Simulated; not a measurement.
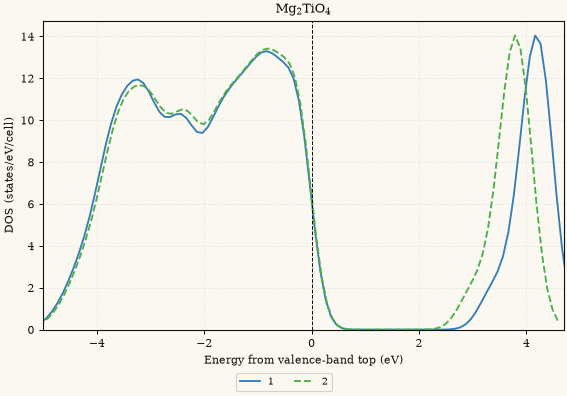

Total densities of states of Mg₂TiO₄, space group Imma, 14 atoms in the primitive cell, relaxed with r2SCAN (a = 5.97 Å, b = 5.97 Å, c = 5.97 Å, α = 120.38°, β = 119.97°, γ = 89.70°), by two methods on the same cell. The DOS curves are built from the levels of the k mesh with Gaussians 0.55 eV wide, which also blur the band edges; ripples of that width can come from the mesh. Each is counted from its own valence-band top.

Which curve is which? The methods: r2SCAN, PBE.

Answer. 1 is r2SCAN; 2 is PBE. r2SCAN gives a gap of 3.13 eV and PBE gives a gap of 2.74 eV.

Settings. r2SCAN: built-in PAW set, no spin polarisation, no spin-orbit coupling, 6×6×6 k mesh, 500 eV cutoff, fixed occupations. PBE: built-in PAW set, no spin polarisation, no spin-orbit coupling, 6×6×6 k mesh, 420 eV cutoff, Fermi-Dirac smearing of 0.02 eV.

Gaps are the smallest over all k points computed. The cell is at 5 GPa in PBE and 0 GPa in r2SCAN. LDA, GGA and most meta-GGA functionals understate gaps. The cell comes from a database of computed structures, and whether it is the stable form of this composition wasn't checked. r2SCAN: the PAW data sets were made with another functional.

Wall times with 14 atoms in the input: r2SCAN single point, 4.1 s; PBE band structure, 8.1 s. They ran on one NVIDIA H100 GPU, with 2 threads of AMD EPYC 7R13 (Zen 3). Each time covers all that its run computed. The hosts were shared, so the times are rough. The program was a development build.
